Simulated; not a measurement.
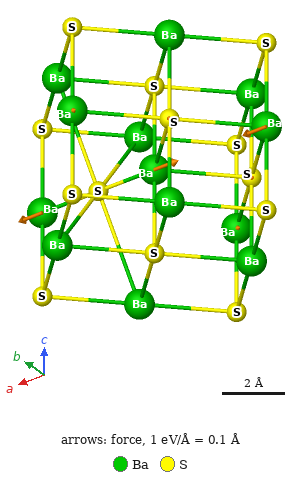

Starting geometry of a defect cell of composition Ba$_{8}$S$_{7}$ (cell charge +2) (started half-way along a vacancy jump, in the symmetry of that start) with the computed forces as orange arrows. Style: ball-and-stick. Shown: the atoms within 5.8 Å of the atom that moves most (axes of the conventional cell (2 times the calculation's cell)), from a free direction. Lengths and directions refer to the drawn axes.

Theory: DFT PBE, scalar-relativistic, plane waves, PAW. Settings: plane-wave cutoff 420 eV; k-point mesh 4 × 4 × 4; occupations gaussian; smearing width 0.05 eV; no spin polarisation; atoms relaxed in a fixed cell; force threshold 0.02 eV/Å; at most 60 steps.

Is this structure relaxed? If not, where do the atoms go?

It isn't relaxed: the largest force vector, on Ba atoms, is 9.85 eV/Å. The final displacements follow the starting forces only in part (cosine between the two patterns 0.74). After 6 geometry steps the energy has fallen by 4.888 eV per cell of the calculation. The largest force component goes from 7 to 0.004 eV/Å. The largest moves, 0.52 Å, are those of Ba atoms. Largest moves by element: Ba 0.52 Å, S 0.25 Å. The lattice vectors keep their values. Among the contacts that change: Ba–Ba 4.546 → 3.515 Å, Ba–S 2.273 → 2.788 Å, Ba–S 3.214 → 2.971 Å, Ba–S 3.937 → 3.721 Å. Bond angles that change, for instance: S–Ba–S 90.0° → 110.2°, S–Ba–S 180.0° → 168.1°, S–Ba–S 180.0° → 169.8°.

Limits of the set-up: the cell is charged, on a uniform background, and energies carry no finite-size correction.

Timing: the PBE relaxation behind this (15 atoms in its input) took 2.1 min of wall time on 4 threads of Intel Xeon Platinum 8259CL (Skylake/Cascade Lake), with a peak memory of 1.7 GiB. Launch command: `dft run input.yaml --threads 4 --pin off --max-ram 9216MiB --backend cpu --events-out ev --progress --plain --runs-dir out`. The host was shared with other jobs. The program was a development build.
